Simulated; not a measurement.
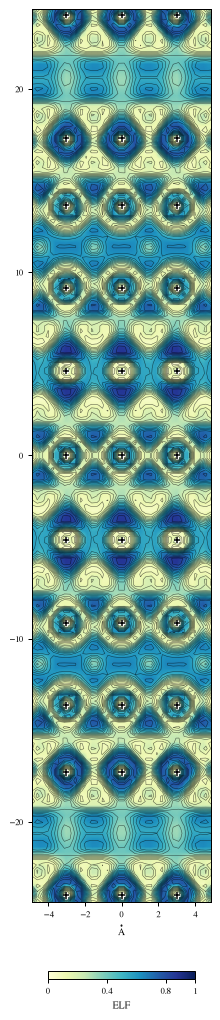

The electron localisation function on a plane through atoms (crosses mark nuclei in the plane).

The calculation used an electronic-structure code, DFT r2SCAN, scalar-relativistic, plane waves, PAW.

Candidates:
A. Ti5Al2C3, a = 3.03 Å, b = 3.03 Å, c = 48.03 Å, α = 90.00°, β = 90.00°, γ = 120.00°. Space group R-3m; a structure from a database of computed crystals, not necessarily the ambient phase; changed on purpose from its base cell (equal strain along all axes, cell held, atoms relaxed: -1.0 %); computed pressure about 5 GPa in this cell; computed without spin polarisation.
B. HfS2 (slab), a = 3.65 Å, b = 3.65 Å, c = 24.75 Å, α = 90.00°, β = 90.00°, γ = 120.00°. 

### Which candidate gave the map?

Candidate A: Ti5Al2C3 on the (100) plane of the conventional cell, which holds Ti, Al and C.

Wall-clock times: r2SCAN single point (6 atoms), 40 s on one thread; r2SCAN relaxation (10 atoms), 6.5 min on 2 threads. They ran on Intel Xeon Platinum 8375C (Ice Lake). Each time covers all that its run computed. The hosts were shared, and the program was a development build.
